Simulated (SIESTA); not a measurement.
# Energy of LiCl along an even scaling of the cell

System: LiCl (2 atoms in the cell).
Method: Kohn-Sham DFT of a periodic cell, PBE, PseudoDojo 0.4 standard, converted to PSML, no spin polarisation (SIESTA 5.4.2).

The 7 runs differ only in the geometry, by an even scaling of the cell at fixed fractional positions. The structure derives from an entry of the Crystallography Open Database.

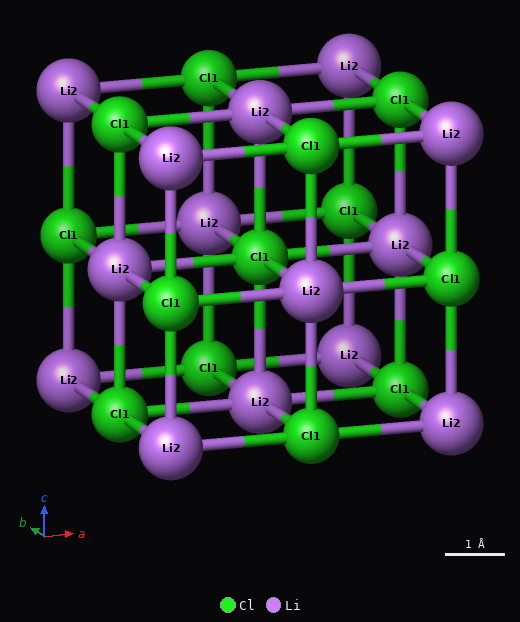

Figure 1. The structure of run 4 (ball-and-stick view of the cell 4 times as large as that of the calculation, set on its symmetry axes, seen slightly off an axis; atoms are numbered from 1 in the order of the input).

### Input of run 4
```
SystemName                      LiCl
SystemLabel                     LiCl
NumberOfSpecies                 2
NumberOfAtoms                   2
%block ChemicalSpeciesLabel
  1  17 Cl
  2   3 Li
%endblock ChemicalSpeciesLabel

LatticeConstant                 1.0 Ang
%block LatticeVectors
     0.0000000000     2.5647700000     2.5647700000
     2.5647700000     0.0000000000     2.5647700000
     2.5647700000     2.5647700000     0.0000000000
%endblock LatticeVectors
AtomicCoordinatesFormat         Ang
%block AtomicCoordinatesAndAtomicSpecies
     2.5647700000     2.5647700000     2.5647700000  1
     0.0000000000     0.0000000000     0.0000000000  2
%endblock AtomicCoordinatesAndAtomicSpecies

%block kgrid.MonkhorstPack
    9   0   0  0.0
    0   9   0  0.0
    0   0   9  0.0
%endblock kgrid.MonkhorstPack
XC.Functional                   GGA
XC.Authors                      PBE
PAO.BasisSize                   DZP
PAO.EnergyShift                 0.002 Ry
Mesh.Cutoff                     800 Ry
OccupationFunction              FD
ElectronicTemperature           0.05 eV
MaxSCFIterations                120
SCF.MustConverge                false
SCF.Mixer.Method                Pulay
SCF.Mixer.Weight                0.25
SCF.Mixer.History               8
SCF.DM.Tolerance                5.0e-05
SCF.H.Tolerance                 1.0e-03 eV
WriteForces                     true
Charge.Mulliken                 end
%block PAO.PolarizationScheme
  Li non-perturbative
%endblock PAO.PolarizationScheme
%block PAO.Basis
  Li 3
  n=1 0 1
    2.890
  n=2 0 2
    9.500 0.000
  n=2 1 1
    9.500
%endblock PAO.Basis
```

Command:
```bash
siesta < LiCl.fdf > LiCl.out 2>&1
```

Lattice vectors (Å) and fractional positions of run 4:
```
   0.000000    2.564770    2.564770
   2.564770    0.000000    2.564770
   2.564770    2.564770    0.000000
Cl  0.500000  0.500000  0.500000
Li  0.000000  0.000000  0.000000
```

Run 6 differs from it as follows:
```diff
-     0.0000000000     2.5647700000     2.5647700000
-     2.5647700000     0.0000000000     2.5647700000
-     2.5647700000     2.5647700000     0.0000000000
+     0.0000000000     2.5985208441     2.5985208441
+     2.5985208441     0.0000000000     2.5985208441
+     2.5985208441     2.5985208441     0.0000000000
-     2.5647700000     2.5647700000     2.5647700000  1
+     2.5985208441     2.5985208441     2.5985208441  1
```

### Results, with one run withheld

```csv
run,volume per atom (Å³),"free energy per atom, from the lowest run given (meV)",pressure (GPa),gap on the mesh (eV)
1,15.859,11.98,3.07,6.96
2,16.196,6.52,2.13,6.81
3,16.534,2.93,1.40,6.67
4,16.871,0.72,0.70,6.54
5,17.209,0.00,−0.01,6.41
6,17.546,?,?,?
7,17.883,2.49,−1.09,6.17
```

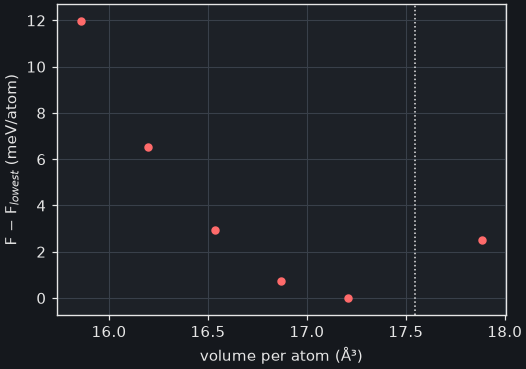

Figure 2. Free energy per atom of the runs given; the dotted line marks run 6.

Estimate the energy of run 6 from the others.

A cubic polynomial in V^(−2/3) (the Birch–Murnaghan form), fitted to the 6 runs given, misses them by at most 0.06 meV per atom. With x = V^(−2/3) − 0.15283 Å⁻², it reads F = 1.3976 + 967.24 x + 1.6795e+05 x² − 5.4854e+05 x³ (meV per atom). At run 6 it gives 0.64 meV per atom, and the run itself gives 0.69. The slope of the fit gives a pressure −dF/dV of −0.59 GPa there, and the run prints −0.61 GPa. The fit has its minimum at 17.215 Å³ per atom, where V d²F/dV² gives 32.1 GPa: the bulk modulus at this level, since symmetry fixes the shape and the positions. The gap on the mesh goes, without turning, from 6.96 eV in run 1 to 6.17 eV in run 7; run 6 has 6.29 eV. These are gaps of this functional on this mesh, which can miss the band edges; they aren't the measured gap.

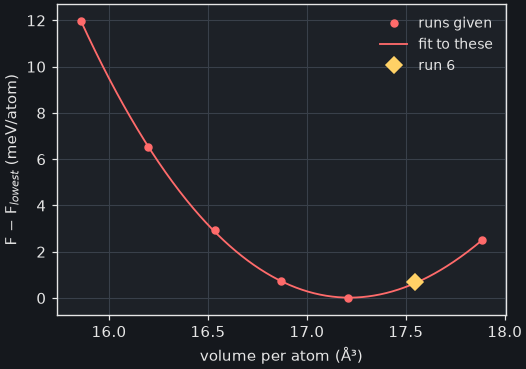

Figure 3. The fit and the withheld run.

### Some lines of the output (run 6)
```
[...]
outcell: Cell volume (Ang**3)        :     35.0920
stepf: Fermi-Dirac step function
siesta: Etot    =      -645.710521
siesta: FreeEng =      -645.710521
        iscf     Eharris(eV)        E_KS(eV)     FreeEng(eV)     dDmax    Ef(eV) dHmax(eV)
siesta: E_KS(eV) =             -645.7363
siesta: E_KS - E_eggbox =      -645.7363
siesta: Etot    =      -645.736350
siesta: FreeEng =      -645.736350
siesta:         Fermi =      -7.147938
siesta: Cell volume =         35.092040 Ang**3
    Orbital volume contribution        =           2.118986 eV
```

Notes: Points of doubt noted for this run: mulliken charges of long orbitals. With a small basis of atomic orbitals these values can differ much from converged plane-wave results.

Time and hardware: 7 timed runs behind this (PBE single point; inputs of 2 atoms) took 37 to 61 s of wall time each (median 41 s), on one thread of Intel Xeon Platinum 8259CL (Skylake/Cascade Lake). The hosts were shared with other jobs.
